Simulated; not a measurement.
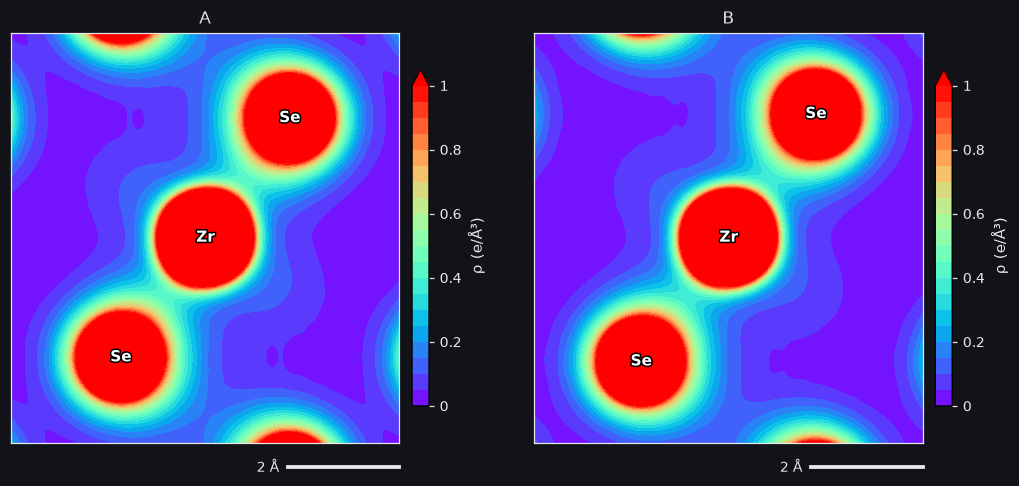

ZrSe₂. The valence pseudo-density of two cells that differ in size, on the (110) plane of each (indices in the axes of the calculation cell), at one length scale and on one colour scale; one has 24.2 and the other 26.8 Å³ an atom.

Space group P-3m1.

These are results of Kohn-Sham DFT of a periodic cell, PBEsol, built-in PAW, not measurements.

Q: Which panel shows the smaller cell, and what does the compression change?

A: Panel A is the smaller cell, by 10 % in volume. From the larger cell to the smaller, the shortest Zr–Se contact goes from 2.72 to 2.63 Å, and the density at its midpoint from 0.38 to 0.43 e/Å³; the pressure goes from −4.0 to 4.2 GPa; the Kohn–Sham gap goes from 0.40 eV to 0.29 eV.

Timing: of two timed runs behind this (PBEsol single point; inputs of 3 atoms), the shorter needed 6.9 s of wall time and the longer 7.2 s, on one thread of Intel Xeon at 2.3 GHz. The hosts were shared, and the program was a development build.
